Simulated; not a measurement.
Single-point calculation, with input and output: Hf8Si8O31 (part 1 of 2)

System: Hf8Si8O31 (defect cell, 47 atoms in the cell).
Method: DFT PBE, scalar-relativistic, plane waves, PAW, spin-polarised.

The structure derives from an entry of the Crystallography Open Database.

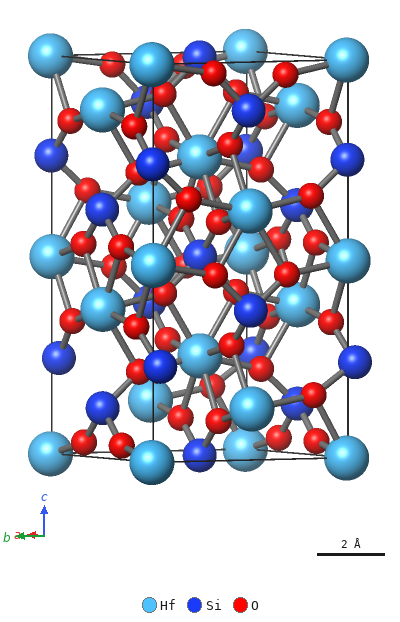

The input geometry (ball-and-stick view of the cell of the calculation, seen at an oblique angle). An atom can appear more than once, as a periodic image.

## Summary

| quantity | value |
| --- | --- |
| outcome | converged |
| electrons treated | 426 |
| free energy | −148516.1196 eV |
| Fermi energy | 13.284 eV |
| gap on the k-point mesh | 3.23 eV |
| net moment of the cell | 0.00 μB |
| integrated absolute moment | 0.00 μB |
| largest force (length of the vector) | 0.045 eV/Å |
| hardware | 4 threads of Arm Neoverse V2, 24 GiB of memory available, shared host |
| wall time | 2.4 min (CPU time 9.4 min) |
| peak memory | 2.8 GiB |

## Remarks

Warnings of the run: starting moments were lost or changed. Spin–orbit coupling is left out, which matters for Hf.

## The input
```yaml
crystal:
  lattice:
    - [6.5725, 0.0, 0.0]
    - [0.0, 6.5725, 0.0]
    - [0.0, 0.0, 11.9264]
  atoms:
    - { symbol: Hf, position: [-0.0001051782, 0.4936644392, 0.12815485], spin: 0.2 }
    - { symbol: Hf, position: [0.4999390458, -0.0014056252, 0.3733774725] }
    - { symbol: Hf, position: [-6.31554e-05, 0.5024016678, 0.6257511797] }
    - { symbol: Hf, position: [0.4999225563, 0.0005526939, 0.8743685192] }
    - { symbol: Hf, position: [-6.83877e-05, 0.00695607, -0.0006957881], spin: 0.2 }
    - { symbol: Hf, position: [-4.70298e-05, -0.000582417, 0.4947935675] }
    - { symbol: Hf, position: [0.4999120635, 0.4996501784, 0.2506654198] }
    - { symbol: Hf, position: [0.4999123786, 0.5017142368, 0.7506051197] }
    - { symbol: Si, position: [0.499960716, -0.0003953107, 0.1249240174] }
    - { symbol: Si, position: [-6.37799e-05, 0.4988408412, 0.3752613088] }
    - { symbol: Si, position: [0.4999267245, 0.0017432797, 0.6238068079] }
    - { symbol: Si, position: [-8.41187e-05, 0.5099507673, 0.8780198295] }
    - { symbol: Si, position: [-8.12829e-05, -0.036061261, 0.2396148988], spin: 0.2 }
    - { symbol: Si, position: [0.4999147803, 0.5014017676, 0.0007492394] }
    - { symbol: Si, position: [-7.13748e-05, 0.0028867417, 0.748748797] }
    - { symbol: Si, position: [0.4999062583, 0.498997418, 0.5004289379] }
    - { symbol: O, position: [0.4998120432, 0.3145221728, 0.4093134626] }
    - { symbol: O, position: [-8.46715e-05, 0.817523964, 0.6586549989] }
    - { symbol: O, position: [0.499976673, 0.3152295687, 0.9107626195] }
    - { symbol: O, position: [0.6859702446, -0.001692883, 0.0348740586] }
    - { symbol: O, position: [0.1841657901, 0.5016531602, 0.2838805444] }
    - { symbol: O, position: [0.6857866066, 0.0014674255, 0.5336008389] }
    - { symbol: O, position: [0.1852745413, 0.5093419568, 0.7875429822] }
    - { symbol: O, position: [-0.0001481524, 0.1767735262, 0.159302264], spin: 0.2 }
    - { symbol: O, position: [-3.69913e-05, 0.1899347608, 0.66024244] }
    - { symbol: O, position: [0.4998629909, 0.6839766966, 0.4099080582] }
    - { symbol: O, position: [0.4999077203, 0.6867077971, 0.9104494363] }
    - { symbol: O, position: [0.3138647237, -0.001613835, 0.0349142495] }
    - { symbol: O, position: [0.3140694629, 0.0013744739, 0.533595989] }
    - { symbol: O, position: [0.8156287231, 0.5017312087, 0.2839312777] }
    - { symbol: O, position: [0.8146098768, 0.5093195535, 0.7875112561] }
    - { symbol: O, position: [0.5000890418, 0.1859701401, 0.2144188175] }
    - { symbol: O, position: [-2.23468e-05, 0.6826339571, 0.466056347] }
    - { symbol: O, position: [0.4998881302, 0.186712872, 0.7151433435] }
    - { symbol: O, position: [-9.71883e-05, 0.6901284018, 0.9739196639], spin: 0.2 }
    - { symbol: O, position: [0.1843267715, -0.0089204128, 0.3366703873] }
    - { symbol: O, position: [0.6860303571, 0.5019681718, 0.0910001064] }
    - { symbol: O, position: [0.1848296554, 0.0015128619, 0.840006129] }
    - { symbol: O, position: [0.6852156411, 0.4994536588, 0.5910811528] }
    - { symbol: O, position: [-5.86225e-05, 0.313336161, 0.4643374451] }
    - { symbol: O, position: [0.4998743412, 0.8131736516, 0.2143506421] }
    - { symbol: O, position: [-6.31833e-05, 0.320494528, 0.9660385294] }
    - { symbol: O, position: [0.499956857, 0.8163360892, 0.7147117427] }
    - { symbol: O, position: [0.3138035554, 0.5018401266, 0.0909930401] }
    - { symbol: O, position: [0.8155118107, -0.0092076506, 0.3367029909] }
    - { symbol: O, position: [0.3146441297, 0.4995011858, 0.591122007] }
    - { symbol: O, position: [0.8150363391, 0.0015739254, 0.8400002841] }
magnetization:
  spin_polarized: true
basis:
  ecutwfc: 420
  fft_grid_basis: typed
kpoints:
  mp_grid: { grid: [2, 2, 1] }
hamiltonian:
  xc: pbe
  pseudopotentials: { kind: paw }
scf:
  occupations: { method: gaussian, width: 0.05 }
output:
  forces: true
  stress: false
  eigenvalues: true
  bader: true
  write_density: true
  volumetric_format: npy
  populations: true
```

Run as:
```bash
dft run input.yaml --threads 4 --pin off --max-ram 10240MiB --backend cpu --events-out ev --progress --plain --runs-dir out
```

## The program's output
```
Engine: dft, aarch64-unknown-linux-gnu
Pseudopotentials: kind: paw
Pseudopotential: Hf, paw, valence charge 26, recommended cutoff 420 eV (normal), Hf.paw
Pseudopotential: Si, paw, valence charge 4, recommended cutoff 420 eV (normal), Si.paw
Pseudopotential: O, paw, valence charge 6, recommended cutoff 420 eV (normal), O.paw
Functional definition: PBE
  parameter kappa = 0.804
  parameter beta = 0.06672455060314922
  exchange = pbe_x(kappa = kappa, mu = beta*pi^2/3)
  correlation = pbe_c(beta = beta)
Crystal: 47 atoms, lattice volume = 515.194 Å³
Basis set: ecut = 420 eV, 10083 PW (Γ), exchange–correlation on 90×90×160 points (8 copies of the dense FFT grid, shifted against one another)
Bands: 261, of which v1, the nominal top of the filled ones, is band 213 counted from 1 (212 counted from 0)
Symmetry: 1 space group operations
Space group: P1 (ITA 1), of the structure as read, at distance tolerance 8.0e-5 Å
Magnetic group: BNS 1.1 (UNI 1), of the structure as read, at distance tolerance 8.0e-5 Å
k-points: 4
Non-local potential: Hf, projectors of the file, l = 0: 3, l = 1: 2, l = 2: 2, l = 3: 3
Non-local potential: Si, projectors of the file, l = 0: 2, l = 1: 2, l = 2: 2
Non-local potential: O, projectors of the file, l = 0: 2, l = 1: 2, l = 2: 1
PAW form: soft (Blöchl's): semilocal exchange-correlation on the pseudo side does not see the compensation charge
PAW one-centre angular grid: Hf, 590 points (default); XC on 64 Gauss nodes
PAW one-centre angular grid: Si, 110 points (default); XC on 64 Gauss nodes
PAW one-centre angular grid: O, 110 points (default); XC on 64 Gauss nodes
Initial density: superposition of atomic densities (chi_scale 0.1, normalization cell, long waves kept (reshape's long-wave potential 0.47 eV rms))
Starting moments: Σ|m| = 1 μB on 5 of 47 sites
Initial wavefunctions: pseudopotential atomic-orbital guess
Functional: x = pbe(κ = 0.804, μ = 0.2195149727645171), c = pbe(β = 0.06672455060314922)
SCF iter   1: F=—  HF=-148540.904446 eV  |F-HF|=—  |Δ(HF+E_count)|=         —  Δρ=5.27e-2 (↑5.27e-2 ↓5.26e-2)  dr2=1.03e2  dr2_m=7.79e-2  M=0.000 μB ∫|m|=0.100 μB  β_m=0.30  ethr=3.10e-3  ⟨swp⟩=6.0  Hψ=7341  notcnv=0  defer=132
Mixer restart at iter 1: flushing history
preconditioner: auto → Resta (q_TF=auto, 2.643 Å⁻¹)  ε∞=5.0  [insulator: Δε(μ)=1.594 eV  Ē_g=15.568 eV  σ=0.050 eV  W_gap=1.00  n_scr=150 (ndim 8)  ℏωp=31.1 eV  f_vac=0.000  D(μ)=0.00/eV (n_scr^D=0)  ε∞_Penn≈5.0]
spin=Collinear: Resta preconditioning applied to the charge; magnetization (m = ρ↑ − ρ↓) channel mixes plain (no charge-response kernel on spin).
SCF iter   2: F=—  HF=-148523.671658 eV  |F-HF|=—  |Δ(HF+E_count)|=    1.72e1  Δρ=3.47e-2 (↑3.41e-2 ↓3.47e-2)  dr2=4.17e1  dr2_m=4.01e-2  M=0.000 μB ∫|m|=0.076 μB  β_m=0.52  ethr=3.10e-3  ⟨swp⟩=3.0  Hψ=4124  notcnv=0  defer=346
SCF iter   3: F=—  HF=-148515.884741 eV  |F-HF|=—  |Δ(HF+E_count)|=    7.79e0  Δρ=1.24e-2 (↑1.22e-2 ↓1.24e-2)  dr2=3.68e0  dr2_m=2.30e-3  M=0.000 μB ∫|m|=0.028 μB  β_m=0.51  ethr=3.10e-3  ⟨swp⟩=3.2  Hψ=3870  notcnv=0  defer=346
SCF iter   4: F=—  HF=-148515.799186 eV  |F-HF|=—  |Δ(HF+E_count)|=   8.56e-2  Δρ=5.73e-3 (↑5.73e-3 ↓5.71e-3)  dr2=5.90e-1  dr2_m=1.32e-4  M=0.000 μB ∫|m|=0.013 μB  β_m=0.75  ethr=8.64e-4  ⟨swp⟩=4.4  Hψ=4249  notcnv=0  defer=328
SCF iter   5: F=—  HF=-148516.113821 eV  |F-HF|=—  |Δ(HF+E_count)|=   3.15e-1  Δρ=2.19e-3 (↑2.16e-3 ↓2.19e-3)  dr2=1.01e-1  dr2_m=3.44e-6  M=0.000 μB ∫|m|=0.002 μB  β_m=0.75  ethr=1.39e-4  ⟨swp⟩=4.8  Hψ=4224  notcnv=0  defer=329
SCF iter   6: F=—  HF=-148516.113457 eV  |F-HF|=—  |Δ(HF+E_count)|=   3.64e-4  Δρ=7.05e-4 (↑7.03e-4 ↓7.05e-4)  dr2=8.40e-3  dr2_m=1.62e-7  M=0.000 μB ∫|m|=0.001 μB  β_m=0.70  ethr=2.38e-5  ⟨swp⟩=2.2  Hψ=3884  notcnv=0  defer=328
SCF iter   7: F=—  HF=-148516.116335 eV  |F-HF|=—  |Δ(HF+E_count)|=   2.88e-3  Δρ=3.63e-4 (↑3.62e-4 ↓3.63e-4)  dr2=2.81e-3  dr2_m=4.85e-8  M=0.000 μB ∫|m|=0.000 μB  β_m=0.85  ethr=1.97e-6  ⟨swp⟩=2.0  Hψ=3796  notcnv=0  defer=328
SCF iter   8: F=—  HF=-148516.119502 eV  |F-HF|=—  |Δ(HF+E_count)|=   3.17e-3  Δρ=1.54e-4 (↑1.54e-4 ↓1.53e-4)  dr2=4.70e-4  dr2_m=1.48e-8  M=0.000 μB ∫|m|=0.000 μB  β_m=0.73  ethr=6.59e-7  ⟨swp⟩=2.0  Hψ=3796  notcnv=0  defer=328
SCF iter   9: F=—  HF=-148516.119262 eV  |F-HF|=—  |Δ(HF+E_count)|=   2.40e-4  Δρ=7.76e-5 (↑7.70e-5 ↓7.76e-5)  dr2=1.13e-4  dr2_m=2.25e-8  M=0.000 μB ∫|m|=0.000 μB  β_m=0.69  ethr=1.10e-7  ⟨swp⟩=2.8  Hψ=3836  notcnv=0  defer=328
SCF iter  10: F=—  HF=-148516.119271 eV  |F-HF|=—  |Δ(HF+E_count)|=   8.96e-6  Δρ=3.00e-5 (↑2.98e-5 ↓3.00e-5)  dr2=1.53e-5  dr2_m=5.74e-9  M=0.000 μB ∫|m|=0.000 μB  β_m=0.83  ethr=2.66e-8  ⟨swp⟩=2.0  Hψ=3744  notcnv=0  defer=328
SCF iter  11: F=—  HF=-148516.119616 eV  |F-HF|=—  |Δ(HF+E_count)|=   3.46e-4  Δρ=1.08e-5 (↑1.08e-5 ↓1.08e-5)  dr2=1.71e-6  dr2_m=1.46e-10  M=0.000 μB ∫|m|=0.000 μB  β_m=0.80  ethr=3.59e-9  ⟨swp⟩=2.0  Hψ=3792  notcnv=0  defer=328
SCF iter  12: F=—  HF=-148516.119617 eV  |F-HF|=—  |Δ(HF+E_count)|=   5.54e-7  Δρ=5.45e-6 (↑5.45e-6 ↓5.39e-6)  dr2=4.66e-7  dr2_m=1.14e-11  M=0.000 μB ∫|m|=0.000 μB  β_m=0.75  ethr=4.01e-10  ⟨swp⟩=2.0  Hψ=3768  notcnv=0  defer=328
SCF iter  13: F=-148516.119617 eV  HF=-148516.119617 eV  |F-HF|=4.19e-9  |Δ(HF+E_count)|=   6.24e-8  Δρ=1.91e-6 (↑1.90e-6 ↓1.91e-6)  dr2=6.24e-8  dr2_m=3.29e-12  M=0.000 μB ∫|m|=0.000 μB  ethr=2.35e-11  ⟨swp⟩=10.9  Hψ=12311  notcnv=0
SCF 1 converged in 13 iterations: F = -148516.119617 eV  dr2 = 6.24e-8
  greatest PAW one-centre occupation: 0.999 electrons in one spin orbital (limit 2), on the Hf atom at site 5 (counted from 0), in its partial waves of l = 0
```

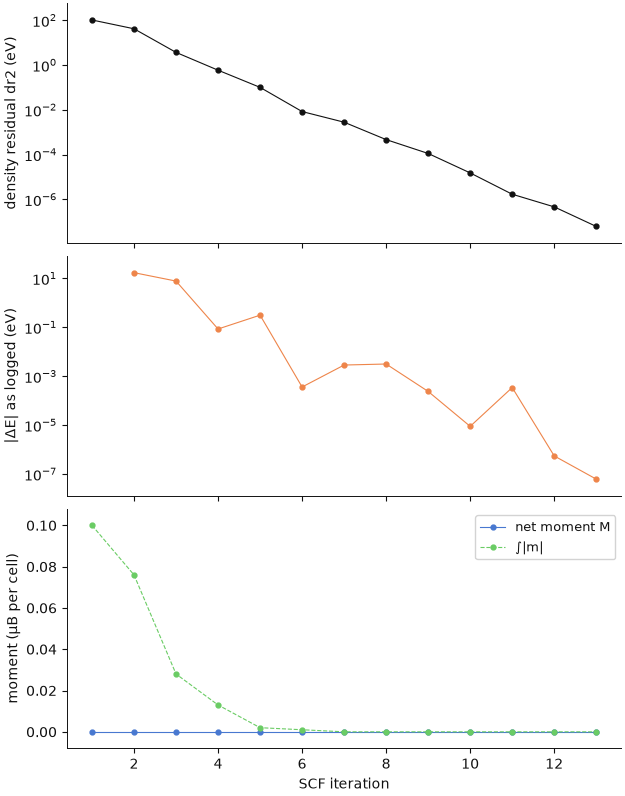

Convergence of the self-consistent field: density residual dr2, size of the energy change and magnetic moment against the SCF iteration. The residual falls at every step. The net moment stays at 0.0 μB per cell, and ∫|m| falls to zero.

```
WARN: the starting moments were not kept: the SCF closed with an absolute magnetisation of 2.8e-6 μB, where they sum to 1 μB in size (5 sites). That is at most 0.1 of that sum. Measured as dr2_m measures the in/out step, that magnetisation stands 5.4e-13 eV from none, at or under the dr2_threshold of 1.0e-7 eV: it is no larger than a step whose dr2_m would equal this threshold. The system may hold no moment; this SCF shows only that its start led to no more than that. To try another start: raise the starting moments (crystal.atoms[].spin, magnetization.per_species, magnetization.initial_magnetization, or on a non-collinear deck that types none of these the spinor_matrix: blocks that start its atoms; where the total moment is fixed, keep their sum and leave initial_magnetization as it is; typed ones take the place of any that the run laid by itself, positive ones on a crystal's lanthanoids without a Hubbard term where scf.initial_density.shell_occupations: [] is typed) or, if the notice of its spin-set hold's release reads "site moments contracting" or "site moments show no strong build", lengthen the hold (scf.mixing.spin_hold: { on: { confirm: 4 } }). Each may lead to a state that holds a moment. A second SCF, from the converged charge density, with the starting moments and any scf.initial_density.shell_occupations laid on it anew, would have followed, and was not run: the deck does not ask for one (magnetization.retry_lost_moments is false, the default). To let it run, set magnetization.retry_lost_moments: true and run the deck again, where that key's refused combinations let it; where memory then withholds it, that run's warning says so.
SCF converged after 13 iterations
Magnetization: 0.0000 μB (213.0000 up, 213.0000 down)
Absolute magnetization: 0.0000 μB (∫|ρ↑−ρ↓|, with the PAW one-centre terms)
Spin contamination: 0.0000 ħ² per cell (⟨S²⟩ above its minimum at these occupations)
Per-site moments (μB) at R_I (Å): [(-2.1528269373722522e-8, 0.8706375054064055), (-1.479203740074541e-8, 0.8717048192443089), (-2.533738017152017e-9, 0.8639735170586271), (-1.1920669464604083e-8, 0.8692003164652561), (-1.8932322247503848e-8, 0.8656621723243709), (-1.3248313184447692e-8, 0.8641707485684308), (-1.4167083449923535e-8, 0.8685831890972189), (-1.8586439887608668e-9, 0.8710749842408848), (-7.63497673152236e-9, 0.6700944323343736), (-7.365993535971582e-9, 0.6670680256102585), (1.92449956152921e-11, 0.6714554296679571), (1.4050981669680143e-8, 0.6713175141563347), (3.592697102287152e-9, 0.6952401180024294), (-8.171915637501513e-9, 0.6706345869826735), (-5.518521068936295e-9, 0.6683989259250195), (-1.2564395452831368e-10, 0.6706928868209323), (5.411498288604667e-9, 0.6716205373905764), (2.5912771089450568e-9, 0.6700790531105549), (3.917469328030396e-9, 0.6713786531733068), (7.658941893802925e-8, 0.6712619635793309), (6.634344162722203e-8, 0.6720403047980199), (4.561888620087064e-9, 0.6714554296679571), (4.994748340805967e-9, 0.6713207056187276), (-1.5084323554209587e-7, 0.6993376045615857), (1.5602995974367643e-9, 0.6683989259250195), (2.7090211532424923e-9, 0.6706928868209323), (2.7998453534148052e-9, 0.6706345869826735), (7.647719978201165e-8, 0.6713065614442794), (3.845378843610415e-9, 0.6714661958588832), (6.603044071542973e-8, 0.672032877948706), (6.2257816492308235e-9, 0.6713175141563347), (9.90456225589712e-9, 0.6701806631095542), (4.153900998078061e-9, 0.6691911733640422), (1.8496127896086693e-9, 0.6733444069186563), (-2.602785873155956e-7, 0.6791248213344074), (1.1730975383627367e-7, 0.6952401180024294), (9.304134598334914e-8, 0.6721230522430461), (5.239512317232355e-8, 0.672956262188157), (6.368394169995313e-10, 0.6717922454385734), (4.621411888722182e-9, 0.6670680256102585), (1.5454999716932283e-9, 0.6700944323343736), (1.2697786213855245e-7, 0.6718171358482832), (1.798093126437585e-9, 0.6728152171779421), (9.396934596982845e-8, 0.672090526521592), (1.1946585920261463e-7, 0.6952660710828126), (3.0520555541667246e-10, 0.671830153961606), (5.084195514788527e-8, 0.6729185234036636)]
Free energy (F): -148516.119617 eV
Harris-Foulkes:  -148516.119617 eV  (|F-HF|=4.19e-9)
Internal energy: -148516.119617 eV  (E = F + TS)
E sigma→0 (E₀):  -148516.119617 eV
Fermi energy:    13.283949 eV
--- Per-component energies (eV) ---
  E_band       = -884.890698
  E_kinetic    = 9215.645065
  E_local      = -63992.251259  (includes V_loc(G=0)·N_el)
  E_nonlocal   = -8259.235784
  E_hartree    = 28665.092212
  E_xc         = -5145.007107
  E_vxc        = -5444.701910  (∫ρ·V_xc dr)
  E_paw        = -64432.415710  (= ΣΔE_a)
  E_vpaw       = 10265.390668  (= ΣTr[D̂ρ^β])
  E_aug_tail   = 0.077471  (compensation charges beyond the density's cutoff)
  E_ewald      = -44568.024506
  E_smearing   = -0.000000  (= −TS)
  E_closure    = -0.000000  (closes the sum)
  Σ components = -148516.119617   (vs F -148516.119617, Δ=0.00e0)
--- Forces (eV/Å), atoms counted from 1 ---
  atom   1  Hf     0.00127031    -0.02063595    -0.03415075
  atom   2  Hf    -0.00155462     0.00283631     0.00370801
  atom   3  Hf    -0.00144171     0.00195563     0.01883325
  atom   4  Hf     0.00076882    -0.00419857    -0.00555894
  atom   5  Hf    -0.00044339     0.04431180     0.00915754
  atom   6  Hf    -0.00214034    -0.01523976     0.00839926
  atom   7  Hf    -0.00041624    -0.00321944    -0.00827466
  atom   8  Hf     0.00219503    -0.00057874     0.00791026
  atom   9  Si    -0.00296803     0.00441628    -0.00360778
  atom  10  Si    -0.00092540     0.02446540     0.00080966
  atom  11  Si     0.00013253     0.00146538     0.01220131
  atom  12  Si     0.00113118    -0.00138219    -0.00292181
  atom  13  Si     0.00030553     0.03517929     0.00600320
  atom  14  Si     0.00124286    -0.00642282    -0.01733334
  atom  15  Si     0.00114520    -0.00305057    -0.01358401
  atom  16  Si    -0.00135510     0.00510939     0.03016187
  atom  17  O      0.00227688    -0.00456619    -0.00273594
  atom  18  O      0.00000844    -0.00615230    -0.00202058
  atom  19  O     -0.00065347     0.00763004     0.00278802
  atom  20  O      0.00996406    -0.00725008     0.00937518
  atom  21  O      0.00310756    -0.00419494     0.00065218
  atom  22  O     -0.00155132     0.00151649    -0.00375700
  atom  23  O      0.00231021    -0.00279723    -0.00034884
  atom  24  O     -0.00073065    -0.01392740     0.00680780
  atom  25  O      0.00004766    -0.00051508    -0.00690540
  atom  26  O      0.00056694    -0.01141507    -0.00555401
  atom  27  O     -0.00011508    -0.00283559     0.00029995
  atom  28  O     -0.00714714    -0.00699254     0.00862452
  atom  29  O      0.00303862     0.00255532    -0.00266921
  atom  30  O     -0.00228974    -0.00616500    -0.00227281
  atom  31  O     -0.00494184    -0.00229141     0.00080165
  atom  32  O     -0.00197813     0.00116578    -0.00234710
  atom  33  O      0.00063407    -0.00067310    -0.01433425
  atom  34  O      0.00027383    -0.00496765    -0.00348902
  atom  35  O      0.00047506    -0.02500733     0.02485120
  atom  36  O     -0.00918460    -0.01037585    -0.00513847
  atom  37  O      0.00357097     0.00092834     0.00494461
  atom  38  O     -0.00088767     0.00274670     0.00132727
  atom  39  O      0.00095544     0.00232424    -0.00524112
  atom  40  O     -0.00055727     0.00331361    -0.00842723
  atom  41  O      0.00044522    -0.00081338    -0.00614075
  atom  42  O     -0.00108335     0.01654036     0.00854524
  atom  43  O      0.00000406     0.00522040    -0.00173163
  atom  44  O     -0.00491923     0.00277555     0.00553400
  atom  45  O      0.01191743    -0.00416974    -0.00763990
  atom  46  O      0.00039385     0.00147352    -0.00736023
  atom  47  O     -0.00089849     0.00190742     0.00177384
  max |Σ_I F_I| component: 3.50e-5 eV/Å
--- Band table (eV; the first three rows and the last of 8) ---
```
